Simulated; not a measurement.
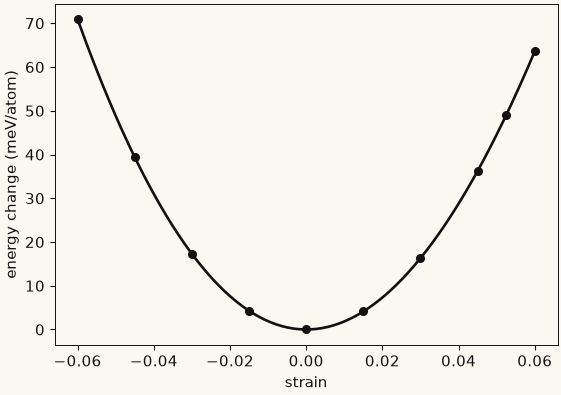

The plot gives the computed energy change against strain for C, space group Fd-3m (No. 227).

The given structure:
```
CELL_PARAMETERS angstrom
0.00000 1.78574 1.78574
1.78574 0.00000 1.78574
1.78574 1.78574 0.00000
ATOMIC_POSITIONS crystal
C 0.50000 0.50000 0.50000
C 0.75000 0.75000 0.75000
```

Computed with an electronic-structure code: homogeneous strain of a crystal along one Voigt pattern with engineering shear, fractional coordinates fixed, by plane-wave density functional theory with PAW datasets, free energies less that of the undisturbed cell, pressure positive in compression; scalar-relativistic. Level: PBE, no spin polarisation.

```tsv
setting	value
wave cutoff	420 eV
k mesh	12×12×12
occupations	Gaussian
smearing width	0.05 eV
k shift	(0, 0, 0) (mesh steps)
start	relaxed
strain pattern	(0, 0, 1, 0, 0, 0) (xx yy zz yz xz xy with engineering shear)
```

From this curve and the settings, what does the calculation give for the tensile stress summed over the strain pattern, pressure and gap on the k mesh at the same points?

The tensile stress summed over the strain pattern rises from −68 GPa at strain −0.0600 to 58 GPa at 0.0600, and changes sign near 0.000. The pressure falls from 30.1 GPa at strain −0.0600 to −22.4 GPa at 0.0600, and changes sign near 0.000. The gap on the k mesh stays open and runs from 2.711 eV at strain −0.0600 to 3.319 eV at 0.0600, with its largest value, 4.151 eV, at 0.0000.

| strain | tensile stress summed over the strain pattern (GPa) | pressure (GPa) | gap on the k mesh (eV) |
| --- | --- | --- | --- |
| −0.0600 | −68 | 30.1 | 2.711 |
| −0.0450 | −50 | 21.8 | 3.081 |
| −0.0300 | −33 | 14.0 | 3.444 |
| −0.0150 | −16 | 6.8 | 3.799 |
| 0.0000 | 0 | 0.0 | 4.151 |
| 0.0150 | 15 | −6.2 | 3.932 |
| 0.0300 | 30 | −12.0 | 3.720 |
| 0.0450 | 44 | −17.4 | 3.515 |
| 0.0525 | 51 | −20.0 | 3.417 |
| 0.0600 | 58 | −22.4 | 3.319 |

Cost: 10 of the runs behind this (PBE single point; inputs of 2 atoms) took 0.51 to 1 s of wall time each (median 0.96 s), on one thread of Arm Neoverse V2. Launch command: `dft run input.yaml --threads 1 --pin off --max-ram 2560MiB --backend cpu --events-out ev --progress --plain --runs-dir out`. The hosts were shared, and the program was a development build.
